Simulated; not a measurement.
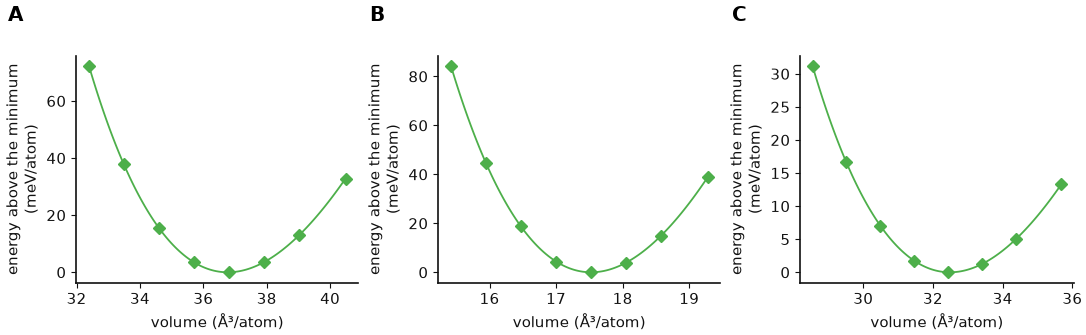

Each panel shows the energy above the minimum against volume for one of these solids: HgTe, F-43m (No. 216); KCl, Fm-3m (No. 225); SrO, Fm-3m (No. 225).

How it was computed, with an electronic-structure code: third-order Birch-Murnaghan fit to density functional energies at scaled volumes of the given relaxed cell, shape and atoms relaxed at each volume (as far as symmetry leaves them free); energies count from the fitted minimum; plane waves with PAW datasets, Γ-centred k mesh. Level: PBE, no spin polarisation.

Match the panels to the solids.

A is HgTe (energy above the minimum from 0.0 meV/atom to 72.3 meV/atom, V0 36.77 Å³/atom, B0 34.2 GPa); B is SrO (energy above the minimum from 0.0 meV/atom to 84.3 meV/atom, V0 17.53 Å³/atom, B0 84.6 GPa); C is KCl (energy above the minimum from 0.0 meV/atom to 31.2 meV/atom, V0 32.49 Å³/atom, B0 16.3 GPa).

For HgTe, limits of the calculation: the gap is small or closes, and spin-orbit coupling could change it.

Timing: 24 of the runs behind this (inputs of 2 atoms) needed 0.48 to 21 s of wall time each (median 1.1 s), on 1 to 4 threads of various AMD EPYC, Arm Neoverse and Intel Xeon processors. The hosts were shared, and the program was a development build.
